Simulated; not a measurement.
System: N, space group Fm-3m (No. 225).

The given structure:
```
CELL_PARAMETERS angstrom
4.83078 0.00000 0.00000
0.00000 4.83078 0.00000
0.00000 0.00000 4.83078
ATOMIC_POSITIONS crystal
N 0.99998 0.99998 0.99998
N 0.50002 0.00002 0.49998
N 0.49998 0.50002 0.00002
N 0.00002 0.49998 0.50002
```

Input of one of the runs behind the figure:
```
crystal:
  lattice:
    - [4.8307753776, 0.0, 0.0]
    - [0.0, 4.8307753776, 0.0]
    - [0.0, 0.0, 4.8307753776]
  atoms:
    - { symbol: "N", position: [-2.21095e-05, -2.21095e-05, -2.21095e-05], spin: 3.15 }
    - { symbol: "N", position: [0.5000221095, 1.0000221095, 0.4999778905], spin: 3.15 }
    - { symbol: "N", position: [0.4999778905, 0.5000221095, 1.0000221095], spin: 3.15 }
    - { symbol: "N", position: [1.0000221095, 0.4999778905, 0.5000221095], spin: 3.15 }
basis:
  ecutwfc: 420
kpoints:
  mp_grid: { grid: [6, 6, 6] }
hamiltonian:
  xc: lda
scf:
  occupations: { method: gaussian, width: 0.02 }
output:
  forces: true
  stress: true
  eigenvalues: true
  populations: true
  write_density: true
  write_potential: true
  elf: true
  volumetric_format: npy
magnetization:
  spin_polarized: true
relax:
  adjacent_minimum: "off"
  f_tol: 0.005
  max_steps: 80
  cell: { stress_tol: 0.05 }
```

Run as:
```bash
dft run input.yaml --threads 1 --pin off --max-ram 2560MiB --backend cpu --events-out ev --progress --plain --runs-dir out
```

How it was computed, with an electronic-structure code: third-order Birch-Murnaghan fit to density functional energies at scaled volumes of the given relaxed cell, shape and atoms relaxed at each volume (as far as symmetry leaves them free); energies count from the fitted minimum; plane waves with PAW datasets, Γ-centred k mesh. Level: LDA, collinear spin. The state reached is ferromagnetic.

wave cutoff 420 eV; k mesh 6×6×6; occupations Gaussian; smearing width 0.02 eV.

Predict the energy above the minimum and pressure against volume. The volume takes the values 24.801, 25.647, 26.492, 27.338, 28.183, 29.029, 29.874, 31.002 Å³/atom.

A third-order Birch–Murnaghan fit gives V0 = 27.99 Å³/atom, B0 = 3.38 GPa. The energy above the minimum is 5.2 meV/atom at volume 24.801 Å³/atom and 2.6 meV/atom at 31.002 Å³/atom; the lowest computed point is at volume 28.183 Å³/atom (0.0 meV/atom), in a single well. The pressure falls from 0.60 GPa at volume 24.801 Å³/atom to −0.24 GPa at 31.002 Å³/atom, and changes sign near 28.0 Å³/atom.

```json
{"volume (Å³/atom)": "24.801", "energy above the minimum (meV/atom)": "5.2", "pressure (GPa)": "0.60"}
{"volume (Å³/atom)": "25.647", "energy above the minimum (meV/atom)": "2.6", "pressure (GPa)": "0.39"}
{"volume (Å³/atom)": "26.492", "energy above the minimum (meV/atom)": "0.9", "pressure (GPa)": "0.22"}
{"volume (Å³/atom)": "27.338", "energy above the minimum (meV/atom)": "0.2", "pressure (GPa)": "0.09"}
{"volume (Å³/atom)": "28.183", "energy above the minimum (meV/atom)": "0.0", "pressure (GPa)": "-0.02"}
{"volume (Å³/atom)": "29.029", "energy above the minimum (meV/atom)": "0.4", "pressure (GPa)": "-0.11"}
{"volume (Å³/atom)": "29.874", "energy above the minimum (meV/atom)": "1.1", "pressure (GPa)": "-0.18"}
{"volume (Å³/atom)": "31.002", "energy above the minimum (meV/atom)": "2.6", "pressure (GPa)": "-0.24"}
```

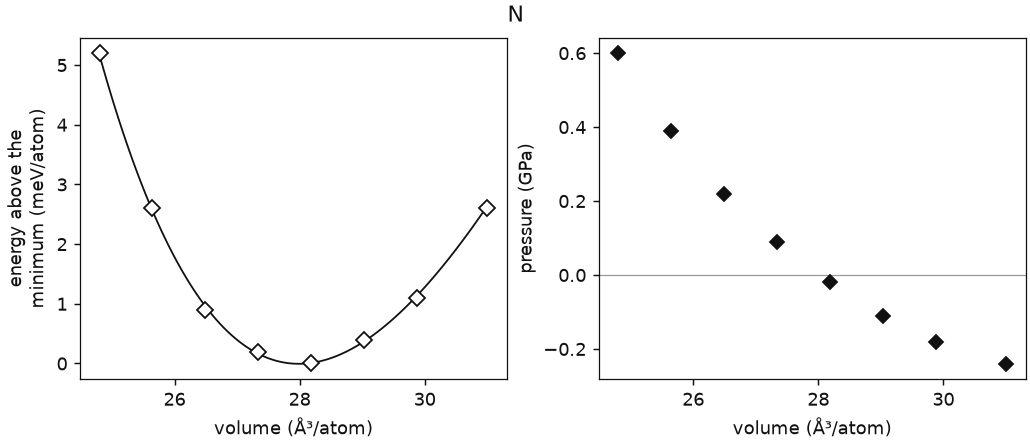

Wall time of the runs with 4 atoms in the input, where recorded: LDA relaxation (7 runs), 16 to 24 s each; LDA cell relaxation, 24 s. They ran on one thread of Arm Neoverse V1. This isn't a like-for-like benchmark. The hosts were shared, and the program was a development build.
